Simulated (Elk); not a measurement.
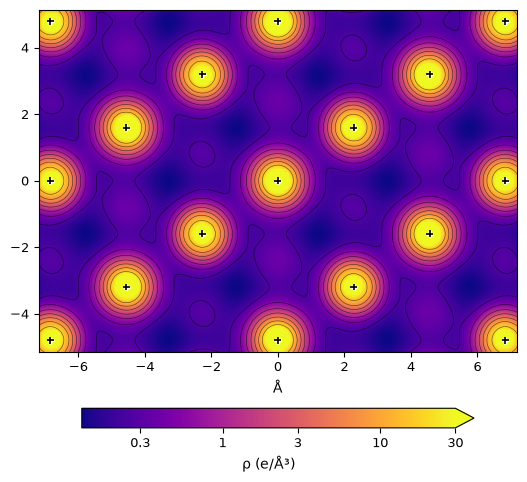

The total electron density on a plane through atoms (crosses mark nuclei in the plane).

Computed with Kohn-Sham DFT of a periodic cell, PBE, APW+lo converged in Elk 11.2.3 (patched build).

Candidates:
A. LaSe, a = 6.06 Å, b = 6.06 Å, c = 6.06 Å, α = 90.00°, β = 90.00°, γ = 90.00°. Space group Fm-3m.
B. Cu2S, a = 5.55 Å, b = 5.55 Å, c = 5.55 Å, α = 90.00°, β = 90.00°, γ = 90.00°. Space group Fm-3m; a structure from a database of computed crystals, not necessarily the ambient phase.
C. PdPt, a = 2.77 Å, b = 2.77 Å, c = 13.68 Å, α = 90.00°, β = 90.00°, γ = 120.00°. Space group R-3m; a structure from a database of computed crystals, not necessarily the ambient phase.

> Which system is this?

Candidate C: PdPt on the (110) plane of the conventional cell, which holds Pt and Pd. Pd–Pt (2.78 Å): the density is about 0.33 e/Å³ at the midpoint.

Time and hardware: 3 timed runs behind this (PBE single point; inputs of 2 to 3 atoms) took 28 s to 4.1 min of wall time each, on 4 threads of various Arm Neoverse and Intel Xeon processors. Launch command: `OMP_NUM_THREADS=4 elk`. The hosts were shared with other jobs.
